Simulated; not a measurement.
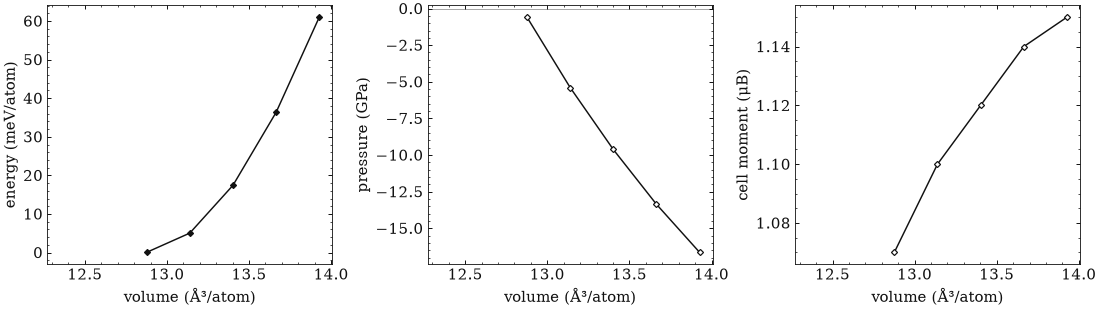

Plotted: energy, pressure and cell moment against volume for NiPt, space group P4/mmm (No. 123).

Cell as given: a = 2.710 Å, b = 2.710 Å, c = 3.578 Å, α = 90.00°, β = 90.00°, γ = 90.00°; 2 atoms.

Calculation: all-electron LAPW DFT, collinear spins; energies at scaled volumes of the given cell, shape and fractions fixed, counted from the fit's minimum, third-order Birch-Murnaghan fit. Level: PBEsol, collinear spin.

k mesh 10×10×8; occupations Fermi–Dirac; smearing width 0.05 eV; potentials all electron LAPW, scalar relativistic; program settings basis error eV/atom 0.0005.

The points at volume 12.35 Å³/atom and 12.61 Å³/atom are left out of the plot. What values does the calculation give there?

| volume (Å³/atom) | energy (meV/atom) | pressure (GPa) | cell moment (μB) |
| --- | --- | --- | --- |
| 12.35 | 16.15 | 10.83 | 0.97 |
| 12.61 | 3.42 | 4.80 | 1.04 |

Limits of the calculation: spin-orbit coupling left out, heavy elements; the atomic fractions, and in a volume scan the shape, are frozen while scaling, which makes layered, chain and framework solids too stiff.

Timing: the PBEsol equation of state behind this (2 atoms in its input) took 7.8 min of wall time on 2 threads of Arm Neoverse V2. The host was shared, so the time is rough. The program was a development build.
